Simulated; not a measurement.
Structure data:

```
Mg O
1.0
     3.16708    0.00000    0.00000
    -1.58354    2.74278    0.00000
     0.00000    0.00000   10.37235
Mg O
3 6
Cartesian
  0.0000 0.0000 0.0000
  1.5835 0.9143 3.4574
  0.0000 1.8285 6.9149
  0.0000 1.8285 0.9939
  0.0000 1.8285 2.4635
  0.0000 0.0000 4.4514
  0.0000 0.0000 5.9210
  1.5835 0.9143 7.9088
  1.5835 0.9143 9.3784
```

Before looking at a picture, describe the arrangement of atoms.

Answer. It has the composition MgO$_{2}$. Its lattice is rhombohedral (trigonal R), its space group R-3m (No. 166). The cell has 9 atoms, namely 3 Mg, 6 O. Each Mg atom is coordinated by six O in a distorted octahedral arrangement at 2.08 Å. Each O atom is coordinated by three Mg and one O in a distorted tetrahedral arrangement (2.08 Å to Mg, 1.47 Å to O). The bonds build a three-dimensional framework.

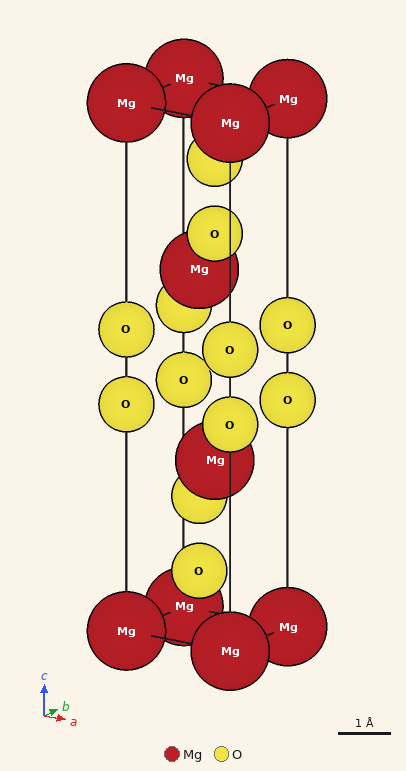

An orthographic spheres-only view of the structure, slightly off an axis. The parallelepiped is the conventional unit cell.

Provenance: a structure listed in the Materials Project. The picture shows the end point of a geometry optimisation with DFT PBEsol, scalar-relativistic, plane waves, PAW.

Cost: the PBEsol cell relaxation behind this (3 atoms in its input) took 3 min on 2 threads of Intel Xeon Platinum 8259CL (Skylake/Cascade Lake), with a peak memory of 0.8 GiB. The command was `dft run input.yaml --threads 2 --pin off --max-ram 5120MiB --backend cpu --events-out ev --progress --plain --runs-dir out`. The host was shared, and the program was a development build.
